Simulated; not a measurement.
ZrB2

The calculation's input:

```
crystal:
  lattice:
    - [3.2321726471, 0.0, 0.0]
    - [-1.6160863235, 2.7991436218, 0.0]
    - [0.0, 0.0, 3.6022921016]
  atoms:
    - { symbol: Zr, position: [0.0, 0.0, 0.0] }
    - { symbol: B, position: [0.6666666667, 0.3333333333, 0.5] }
    - { symbol: B, position: [0.3333333333, 0.6666666667, 0.5] }
hamiltonian:
  xc: pbe
  pseudopotentials: { kind: paw }
kpoints:
  mp_grid: { grid: [10, 10, 8] }
scf:
  occupations: { method: fermi_dirac, width: 0.05 }
output:
  forces: true
  stress: true
  eigenvalues: true
  write_density: true
  write_potential: true
  elf: true
  volumetric_format: npy
```

Command:

```sh
dft run input.yaml --threads 2 --pin off --max-ram 5120MiB --backend cpu --events-out ev --progress --plain --runs-dir out
```

Below, planes, directions and counts refer to the conventional cell (a = 3.23 Å, b = 3.23 Å, c = 3.60 Å, α = 90.00°, β = 90.00°, γ = 120.00°).

Space group P6/mmm; computed pressure about −12 GPa in this cell.

These are results of Kohn-Sham DFT of a periodic cell, PBE, built-in PAW, not measurements.

Core electrons are frozen (PAW), and the valence fields are smoothed inside the atomic spheres.

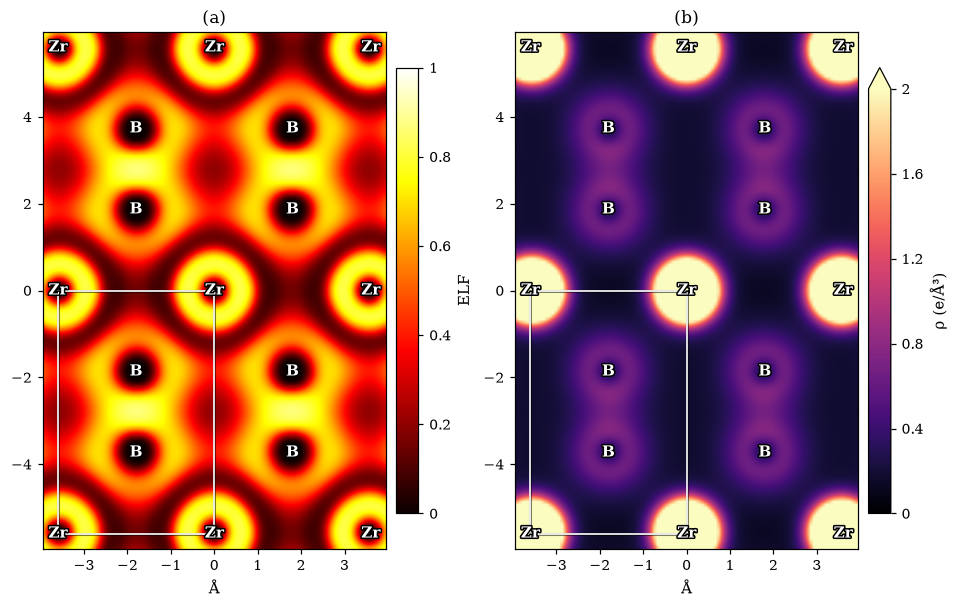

Figure 1. (a) electron localisation function; (b) valence electron density on the (110) plane of the conventional cell.

### What does the map show?

- The section cuts through Zr and B sites.
- B–B (1.87 Å): ρ at the midpoint is about 0.68 e/Å³; the ELF peaks at about 0.85 between the atoms.
- Zr–B (2.59 Å): the density is about 0.28 e/Å³ at the midpoint; the ELF peaks at about 0.60 in the valence shell of B, 0.8 Å from its nucleus, and is about 0.15 at the midpoint.
- Between the atoms the lowest density in this plane is 0.14 e/Å³.
- The features right at Zr lie inside the PAW spheres, where the map follows smoothed inner orbitals and isn't to be read closely.

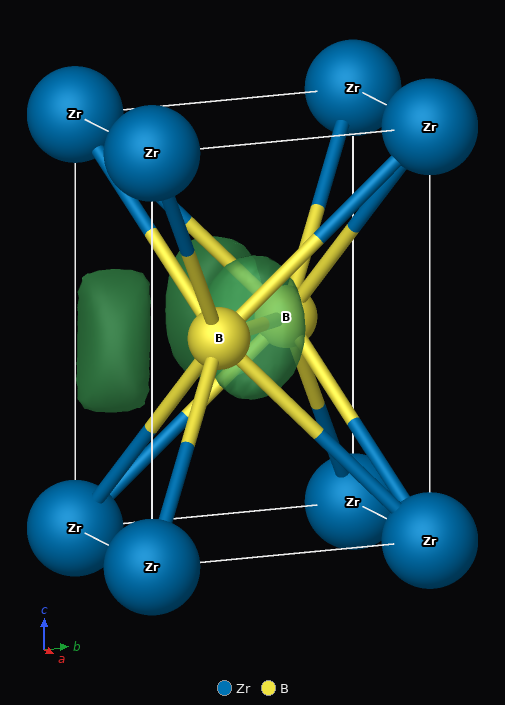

Figure 2. Isosurface of the electron localisation function at 0.75 (green), seen slightly off an axis. Core shells and regions of very low density are left out. Sticks mark near contacts.

### Where are the electrons localised?

The surface consists of three regions between bonded B–B atoms, counted in one cell of 3 atoms. Any copies at cell faces, edges or corners count once.

### Does the calculation give a band gap?

It has no gap at the Fermi level in this calculation.
